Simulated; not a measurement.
System: NaCuO₂, space group C2/m (No. 12).

Input file:
```
crystal:
  lattice:
    - [3.2449154447, -1.3680444935, 0.0134340266]
    - [3.2449154447, 1.3680444935, 0.0134340266]
    - [-3.1123392359, 0.0, 5.1956335992]
  atoms:
    - { symbol: Na, position: [0.0, 0.0, 0.5] }
    - { symbol: Cu, position: [0.0, 0.0, 0.0] }
    - { symbol: O, position: [0.5749636278, 0.5749636278, 0.2289324152] }
    - { symbol: O, position: [0.4250363722, 0.4250363722, 0.7710675848] }
kpoints:
  mp_grid: { grid: [8, 8, 4] }
hamiltonian:
  xc: pbesol
scf:
  occupations: { method: fixed }
phonons:
  method: dfpt
  dielectric: true
  qpoints: [[0, 0, 0]]
  rigid_motions: translations
```

Command:
```bash
dft run input.yaml --threads 2 --pin off --max-ram 2211MiB --backend cpu --events-out ev --progress --plain --runs-dir out
```

Computed with an electronic-structure code: perturbation theory at the zone centre of a relaxed insulator, optical modes (intensities summed over a level), dielectric tensors and Born charges, a negative frequency is imaginary, spin-unpolarised plane waves. Level: PBEsol.

- periodic directions: 3
- potentials: PAW
- wave cutoff: 420 eV
- k mesh: 8×8×4

What does the calculation give for the infrared spectrum of the zone-centre phonons?

The strongest infrared line is at 600.3 cm⁻¹, followed by 654.5 (12 % of it), 322.8 (12 % of it) and 245.9 (11 % of it).

```json
{"frequency (cm⁻¹)": "145.3", "infrared ((debye/Å)²/amu)": "0.786"}
{"frequency (cm⁻¹)": "162.5", "infrared ((debye/Å)²/amu)": "0"}
{"frequency (cm⁻¹)": "189.9", "infrared ((debye/Å)²/amu)": "0.539"}
{"frequency (cm⁻¹)": "245.9", "infrared ((debye/Å)²/amu)": "2.76"}
{"frequency (cm⁻¹)": "322.8", "infrared ((debye/Å)²/amu)": "3.1"}
{"frequency (cm⁻¹)": "494.1", "infrared ((debye/Å)²/amu)": "0"}
{"frequency (cm⁻¹)": "600.3", "infrared ((debye/Å)²/amu)": "26.2"}
{"frequency (cm⁻¹)": "612.1", "infrared ((debye/Å)²/amu)": "0"}
{"frequency (cm⁻¹)": "654.5", "infrared ((debye/Å)²/amu)": "3.13"}
```

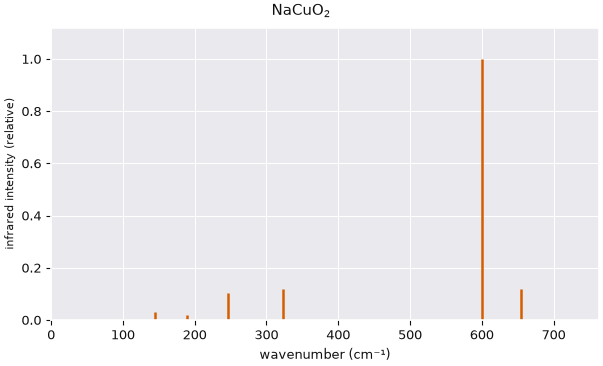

The spectrum is scaled to its strongest line. These are zero-field (TO) frequencies; inactive modes don't show.

Note: response not fully shown to be converged on the k mesh.

The PBEsol phonon run behind this took 5 min of wall time on 2 threads of Arm Neoverse N1, with a peak memory of 0.88 GiB. The host was shared, and the program was a development build.
